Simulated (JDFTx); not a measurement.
# A series of single points on Cl

System: Cl (Cmce, 4 atoms in the cell).
Method: Kohn-Sham DFT of a periodic cell, PBEsol, PseudoDojo-SR-PBEsol-0.4.1-standard, no spin polarisation (JDFTx 1.7.0 (patched build)).

The 7 runs differ only in the geometry, by an even scaling of the cell at fixed fractional positions. The structure derives from an entry of the Crystallography Open Database.

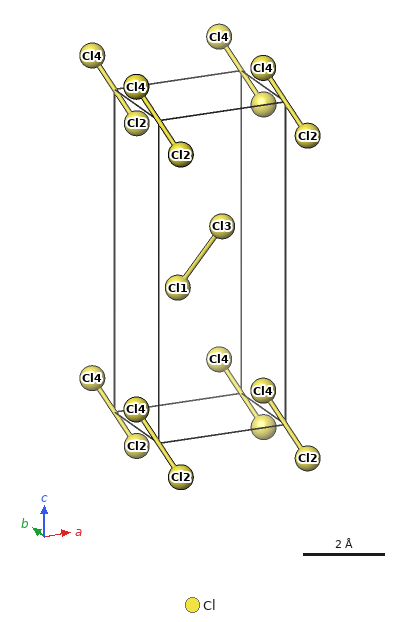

Figure 1. The structure of run 4 (ball-and-stick view of the cell of the calculation, seen slightly off an axis; atoms are numbered from 1 in the order of the input). An atom can appear more than once, as a periodic image.

**Input of run 4**
```
lattice \
    5.9431886619     5.9431886619     0.0000000000 \
   -4.2518837804     4.2518837804     0.0000000000 \
    0.0000000000     0.0000000000    15.5146514832
coords-type Lattice
ion Cl     0.3700000000     0.6300000000     0.4000000000 1
ion Cl     0.1300000000     0.8700000000     0.9000000000 1
ion Cl     0.6300000000     0.3700000000     0.6000000000 1
ion Cl     0.8700000000     0.1300000000     0.1000000000 1

ion-species pseudo/Cl.upf
elec-cutoff 29 232
elec-ex-corr gga-PBEsol
kpoint-folding 7 7 4
elec-smearing Fermi 0.0018374661
elec-n-bands 21
electronic-SCF nIterations 100 energyDiffThreshold 1e-09
electronic-minimize nIterations 30 energyDiffThreshold 1e-7
forces-output-coords Cartesian

dump-name run.$VAR
dump End Ecomponents EigStats BandEigs Kpoints Forces Stress ElecDensity Dtot KEdensity
```

Command:
```bash
jdftx -c 1 -i Cl.in -o Cl.out
```

Run 3 differs from it as follows:
```diff
-    5.9431886619     5.9431886619     0.0000000000 \
-   -4.2518837804     4.2518837804     0.0000000000 \
-    0.0000000000     0.0000000000    15.5146514832
+    5.9033002879     5.9033002879     0.0000000000 \
+   -4.2233467879     4.2233467879     0.0000000000 \
+    0.0000000000     0.0000000000    15.4105231680
```

**Results, with one run withheld**

| run | volume per atom (Å³) | free energy per atom, from the lowest run given (meV) | pressure (GPa) | gap on the mesh (eV) |
| --- | --- | --- | --- | --- |
| 1 | 27.305 | 1.96 | 0.85 | 2.63 |
| 2 | 27.886 | 0.00 | 0.19 | 2.55 |
| 3 | 28.467 | ? | ? | ? |
| 4 | 29.048 | 2.67 | −0.93 | 2.41 |
| 5 | 29.629 | 6.83 | −1.40 | 2.34 |
| 6 | 30.210 | 12.60 | −1.82 | 2.27 |
| 7 | 30.791 | 19.81 | −2.19 | 2.20 |

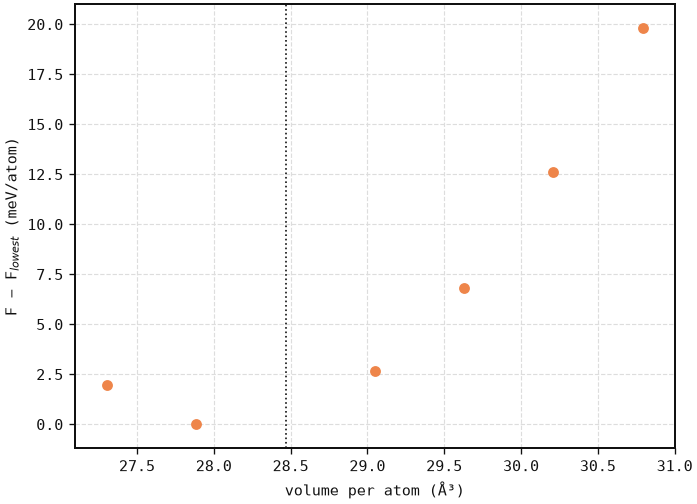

Figure 2. Free energy per atom of the runs given; the dotted line marks run 3.

Fit the runs given and predict run 3.

A cubic polynomial in V^(−2/3) (the Birch–Murnaghan form), fitted to the 6 runs given, misses them by under 0.01 meV per atom. With x = V^(−2/3) − 0.10570 Å⁻², it reads F = 2.9693 − 2451.6 x + 4.8087e+05 x² + 1.3259e+06 x³ (meV per atom). At run 3 it gives 0.32 meV per atom, and the run itself gives 0.32. The slope of the fit gives a pressure −dF/dV of −0.38 GPa there, and the run prints −0.40 GPa. The fit has its minimum at 28.088 Å³ per atom, where V d²F/dV² gives 29.2 GPa. Cell shape and fractional positions are held, so this is the stiffness under even scaling; the relaxed bulk modulus wasn't computed and can be far lower in a crystal of layers, chains or molecules like this one. The gap on the mesh goes, without turning, from 2.63 eV in run 1 to 2.20 eV in run 7; run 3 has 2.48 eV. These are gaps of this functional on this mesh, which can miss the band edges; they aren't the measured gap.

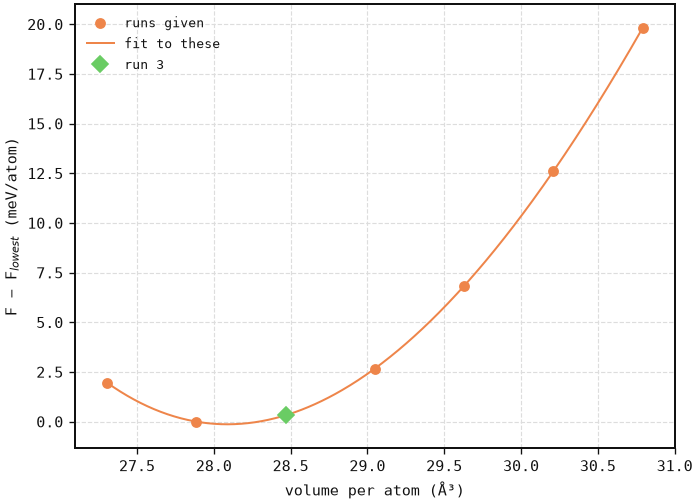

Figure 3. The fit and the withheld run.

**Some lines of the output (run 3)**
```
[...]
unit cell volume = 768.421
     Etot =      -60.0866440670801438
        F =      -60.0866440670806625
	HOMO-LUMO gap: +0.091056
	Optical gap  : +0.093194 at state 0 ( [ +0.000000 +0.000000 +0.000000 ] spin 0 )
```

Timing: 7 timed runs behind this (PBEsol equation of state; inputs of 4 atoms) took 2.3 to 2.9 min of wall time each (median 2.4 min), on one thread of Intel Xeon 6975P-C (Granite Rapids). The hosts were shared with other jobs.
